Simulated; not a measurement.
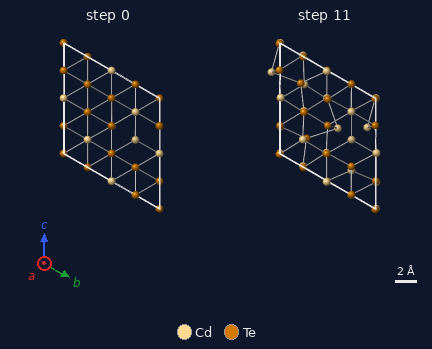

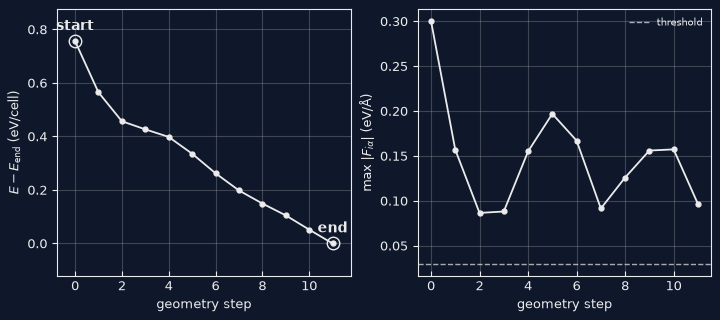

First and last geometry of a relaxation of a defect cell of composition Cd$_{16}$Te$_{15}$, with the history of the run. Style: ball-and-stick. Shown: the cell of the calculation (origin shifted), along the a axis.

All numbers below come from an electronic-structure code, DFT PBE, scalar-relativistic, plane waves, PAW. Settings: plane-wave cutoff 420 eV; k-point mesh 2 × 2 × 2; occupations gaussian; smearing width 0.02 eV; mesh shifted by (0.5, 0.5, 0.5); collinear spin; atoms relaxed in a fixed cell; force threshold 0.03 eV/Å; at most 40 steps.

**Did the run converge, and what did it change?**

The run was cut off at its time limit before it had confirmed the relaxation, so the last structure need not be the relaxed one. The atom that moves furthest is a Cd atom (0.99 Å roughly along [1 3 1]). Largest moves by element: Cd 0.99 Å, Te 0.33 Å. The cell stays as it was. Near-neighbour distances that change, for instance: Cd–Cd 4.648 → 2.877 Å, Cd–Te 2.877 → 3.325 Å, Cd–Te 2.844 → 3.173 Å, Cd–Te 2.876 → 3.116 Å. Among the angles between lasting bonds that change: Te–Cd–Te 108.9° → 84.6°, Te–Cd–Te 108.4° → 87.7°, Te–Cd–Te 110.1° → 90.4°. Over 11 geometry steps the energy falls by 0.756 eV per cell of the calculation. The largest force component goes from 0.3 to 0.097 eV/Å. The program noted that the starting moments weren't kept. Cost: 29 min on 8 threads of Arm Neoverse V1 (shared host), peak memory 12 GiB.
